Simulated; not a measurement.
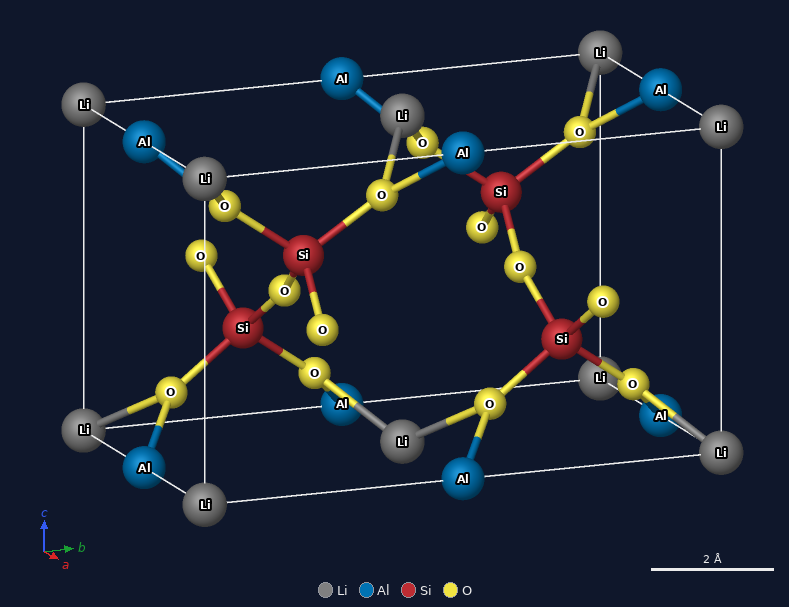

This ball-and-stick model is shown slightly off an axis. Thin lines show the conventional unit cell, with boundary atoms drawn in all their periodic places.

Size of the cell: a = 5.291 Å, b = 9.147 Å, c = 5.521 Å, α = 90.00°, β = 90.00°, γ = 90.00°.

The composition is LiAlSi2O6.

Question: Give the crystal system and centring.

Answer: Base-centred orthorhombic.

Question: Give the space group.

Answer: C222 (No. 21), with Li on 2a, Al on 2b, Si on 4k, O on 4h and O on 8l.

Question: What is Si bonded to?

Answer: Each Si has four O in a tetrahedral arrangement at about 1.6 Å.

The initial geometry was a structure listed in the Materials Project. It is drawn as it came out of a relaxation with DFT PBE, scalar-relativistic, plane waves, PAW.

A run of the PBE cell relaxation behind this (10 atoms in its input) took 4.1 min on one thread of AMD EPYC 7571, with a peak memory of 0.5 GiB. The host was shared, so the time is rough. The program was a development build.
